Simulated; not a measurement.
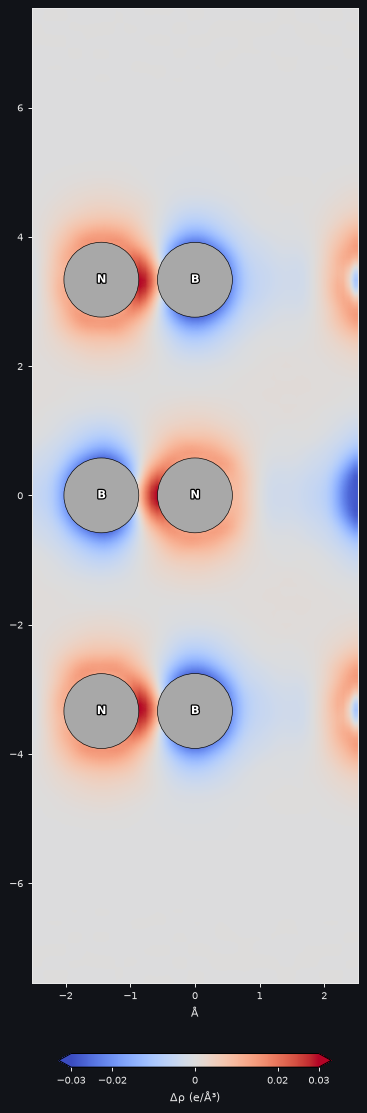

BN (slab). Difference of the valence pseudo-densities of two functionals at the same geometry, on the (110) plane of the calculation cell, a cut from vacuum to vacuum: one of PBE and r2SCAN less the other.

Both computed with an electronic-structure code (plane waves, PAW), on the same k-point mesh. Grey discs cover the atomic cores.

Which was subtracted from which, and what does the map show?

Answer. It is r2SCAN less PBE. Against PBE, r2SCAN gives more density around N (+0.013 e/Å³ on average at 0.8 Å from the nucleus) and a change of +0.024 e/Å³ at the midpoint of B–N.

Cost: of two timed runs behind this (inputs of 6 atoms), the shorter needed 32 s of wall time and the longer 58 s, on one thread of Intel Xeon at 2.5 GHz (Skylake/Cascade Lake). The hosts were shared, and the program was a development build.
